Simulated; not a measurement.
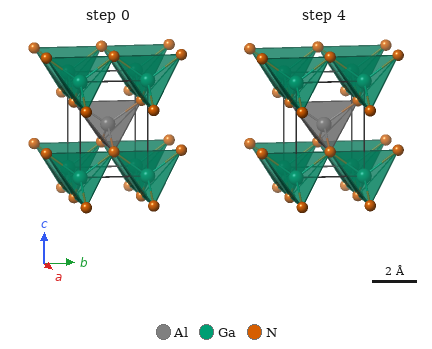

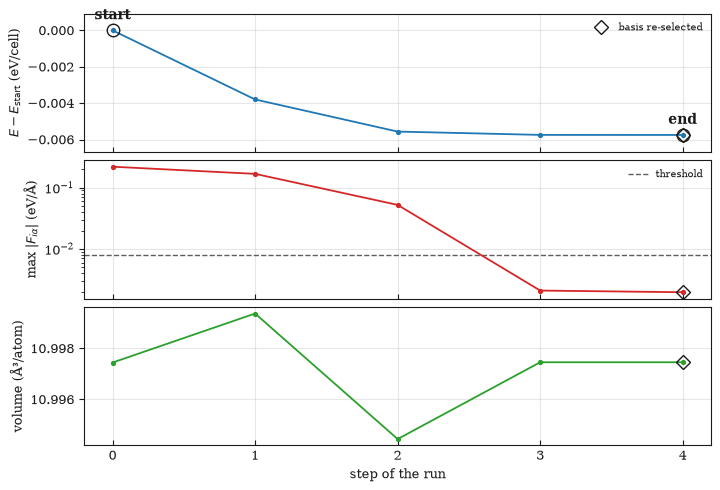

First and last geometry of a relaxation of crystalline AlGaN2 (set up in Pmm2), with the history of the run. Style: polyhedral. Shown: the cell of the calculation, slightly off an axis.

Case: uniaxial strain along a of +2.0 %; b, c and atoms relaxed.

These are results of DFT r2SCAN, scalar-relativistic, plane waves, PAW, not measurements. Settings: plane-wave cutoff 500 eV; k-point mesh 8 × 8 × 6; occupations gaussian; smearing width 0.02 eV; no spin polarisation; cell relaxed at fixed a, angles; force threshold 0.008 eV/Å; at most 40 steps.

### Read the history and describe the run.

It converged. Over 3 accepted moves (4 points after the start) the energy falls by 5.7 meV per cell of the calculation. The largest force component goes from 0.22 to 0.002 eV/Å. The pressure goes from −1.85 to −2.01 GPa. At 1 point the geometry stayed and the basis and grid were re-selected for the new cell (energy shift of less than 0.05 meV per cell of the calculation at most each time). The atom that moves furthest relative to the cell is an N atom (0.007 Å along +c). By element the largest moves are N 0.007 Å, Ga 0.006 Å, Al 0.005 Å. The drawn cell changes at constant volume: a unchanged at 3.201 Å, b 3.123 → 3.146 Å (+0.7 %), c 4.400 → 4.368 Å (−0.7 %). Near-neighbour distances that change, for instance: Ga–N 1.938 → 1.950 Å, Ga–N 1.970 → 1.959 Å, Al–N 1.915 → 1.905 Å, Al–N 1.883 → 1.893 Å. The space group, which depends on the tolerance, stays Pmm2 (No. 25). The run took 2.5 min on 1 thread of Intel(R) Xeon(R) Processor @ 2.50GHz (Skylake/Cascade Lake), on a shared host, peak memory 0.54 GiB.

```csv
step,"E − E(0), meV/atom","largest force component, eV/Å","pressure, GPa","volume, Å³/atom",note
0,0.00,0.2199,-1.85,10.997,
1,-0.95,0.1681,-1.96,10.999,
2,-1.39,0.0523,-1.95,10.994,
3,-1.44,0.0021,-2.02,10.997,
4,-1.44,0.0020,-2.01,10.997,"same geometry, new basis"
```
